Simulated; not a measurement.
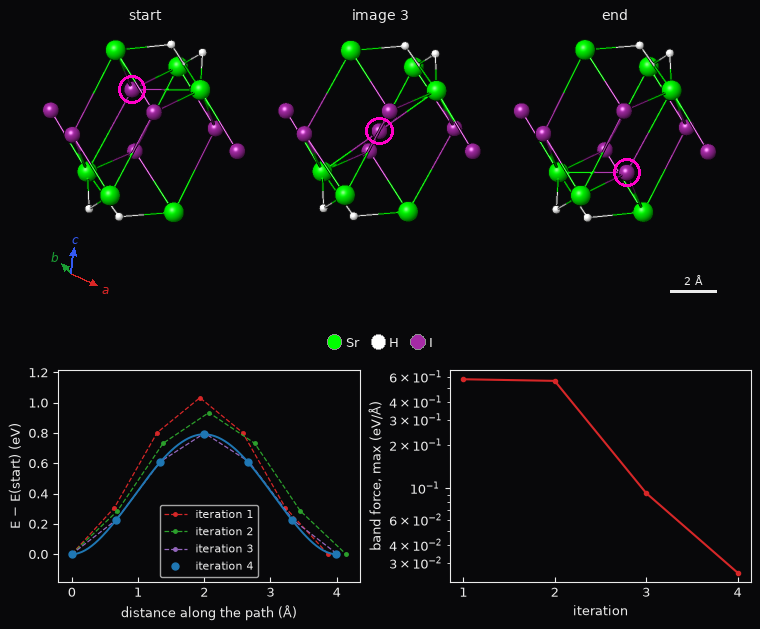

A nudged-elastic-band calculation for a defect cell of composition Sr₈H₈I₇ (cell charge +1) with an I vacancy (23 atoms in the cell). Images are numbered from 0 (start) to 6 (end). The plot follows the band through its iterations. Style: ball-and-stick. Shown: the atoms within 5.0 Å of the middle of the path, slightly off an axis. The moving atom is ringed, with any periodic copies. Bonds to atoms that aren't drawn are left out.

The calculation used an electronic-structure code, DFT PBE+D3(BJ), scalar-relativistic, plane waves, PAW. Set-up: plane-wave cutoff 420 eV; k-point mesh 4 × 4 × 4; Gaussian smearing 0.05 eV; 5 movable images; climbing image; force threshold 0.05 eV/Å; iteration limit 60.

Judge this run.

Answer. The run is converged, with reservations. The band converged in 4 iterations. The largest component of the band force went from 0.58 to 0.026 eV/Å. The climbing image converged on the top of the path. Its curvatures weren't checked. The first iteration put the highest image at 1.03 eV. The barrier is about 0.79 eV in both directions, with image 3 at the top; the ends have the same energy.

Limits of the set-up: the cell is charged, on a uniform background, and energies carry no finite-size correction.

Cost: 15 min on 4 threads of Intel(R) Xeon(R) Platinum 8488C (Sapphire Rapids) (shared host), peak memory 7.8 GiB.
